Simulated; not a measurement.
## Electronic structure of BeTe in real space

```yaml
crystal:
  lattice:
    - [5.61290, 0.00000, 0.00000]
    - [0.00000, 0.00000, -5.61290]
    - [0.00000, 5.61290, 0.00000]
  atoms:
    - { symbol: Te, position: [0.75000, 0.75000, 0.25000] }
    - { symbol: Te, position: [0.25000, 0.75000, 0.75000] }
    - { symbol: Te, position: [0.25000, 0.25000, 0.25000] }
    - { symbol: Te, position: [0.75000, 0.25000, 0.75000] }
    - { symbol: Be, position: [0.50000, 0.50000, 0.00000] }
    - { symbol: Be, position: [0.00000, 0.50000, 0.50000] }
    - { symbol: Be, position: [0.00000, 0.00000, 0.00000] }
    - { symbol: Be, position: [0.50000, 0.00000, 0.50000] }
```

Space group F-43m.

All numbers below come from Kohn-Sham DFT of a periodic cell, LDA, built-in PAW.

Core electrons are frozen (PAW), and the valence fields are smoothed inside the atomic spheres.

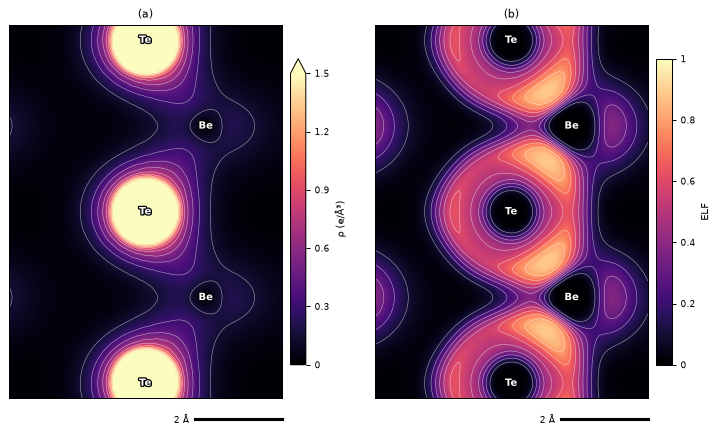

Figure 1. (a) valence charge density (pseudo); (b) ELF on the (110) plane of the conventional cell.

> Interpret the plot.

- Atoms in the plane: Te and Be.
- Be–Te (2.43 Å): ρ at the midpoint is about 0.51 e/Å³; the ELF peaks at about 0.90 between the atoms (localised, covalent bonding).
- Between the atoms the lowest density in this plane is 0.02 e/Å³.

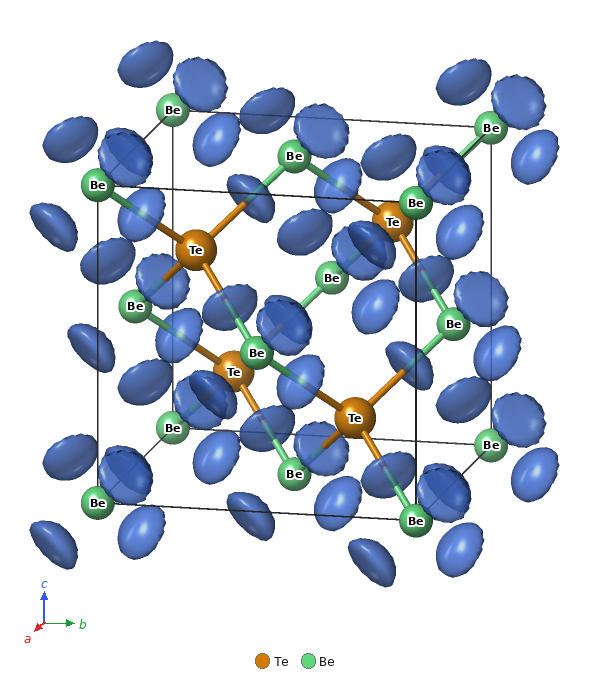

Figure 2. Isosurface of the electron localisation function at 0.8 (blue), seen slightly off an axis. Only the valence region is drawn (cores and ρ < 0.01 e/Å³ removed). Sticks mark near contacts.

> Where are the electrons localised?

The ELF exceeds this value in 16 regions between bonded Be–Te atoms (shared pairs), counted in one cell of 8 atoms. Any copies at cell faces, edges or corners count once.

> Does the calculation make it a metal, or give it a gap?

It is gapped, with a Kohn–Sham gap of 1.9 eV at the computed k-points (the band edges may lie off the mesh, which would make the gap smaller).

Time and hardware: a run of the LDA single point behind this (2 atoms in its input) took 1.6 s (wall time) on one thread of Intel Xeon at 2.3 GHz, with a peak memory of 0.32 GiB. Command: `dft run input.yaml --threads 1 --pin off --max-ram 3584MiB --backend cpu --events-out ev --progress --plain --runs-dir out`. The host was shared, and the program was a development build.
